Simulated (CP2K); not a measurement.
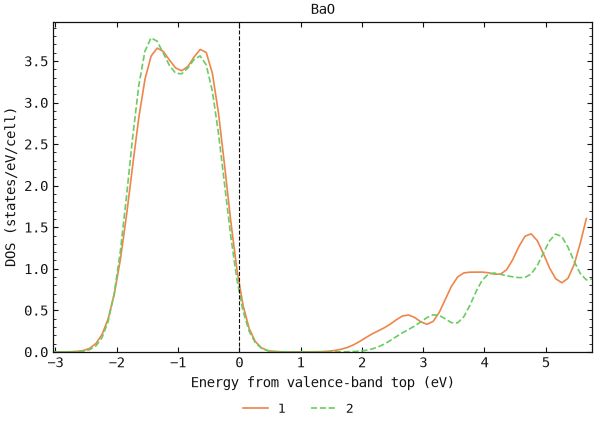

Total densities of states of rocksalt BaO, space group Fm-3m (No. 225), 2 atoms in the primitive cell (cubic a = 5.500 Å), by two methods on the same cell. The DOS curves are built from the levels of the k mesh with Gaussians 0.55 eV wide, which also blur the band edges; ripples of that width can come from the mesh. Each is counted from its own valence-band top.

Which curve is which? The methods: TB-mBJ, LDA.

Answer. 1 is LDA; 2 is TB-mBJ. LDA gives a gap of 1.79 eV and TB-mBJ gives a gap of 2.28 eV.

Settings. LDA: GTH_POTENTIALS Ba GTH-PADE-q10, O GTH-PADE-q6; TZVP-MOLOPT-PBE-GTH basis, no spin polarisation, no spin-orbit coupling, 8×8×8 k mesh, Fermi-Dirac smearing of 0.026 eV (CP2K). TB-mBJ: POTENTIAL_UZH Ba GTH-PBE-q10, O GTH-PBE-q6; TZVP-MOLOPT-PBE-GTH basis, no spin polarisation, no spin-orbit coupling, 8×8×8 k mesh, Fermi-Dirac smearing of 0.026 eV (CP2K 2026.2).

Gaps are the smallest over all k points computed. The basis of atomic orbitals isn't converged, which shifts gaps and empty levels. Spin-orbit coupling is left out, which matters for Ba. LDA, GGA and most meta-GGA functionals understate gaps. TB-mBJ: this is a model potential without an energy functional, so only levels have meaning. TB-mBJ: the potentials were made for another functional.

Wall times with 2 atoms in the input: LDA band structure, 79 s; TB-mBJ band structure, 7.5 min. They ran on 2 threads of Arm Neoverse V1. Launch command: `OMP_NUM_THREADS=2 cp2k.psmp -i bao_bands.inp -o bao_bands.out`. Each time covers all that its run computed. The hosts were shared with other jobs, which can slow a run.
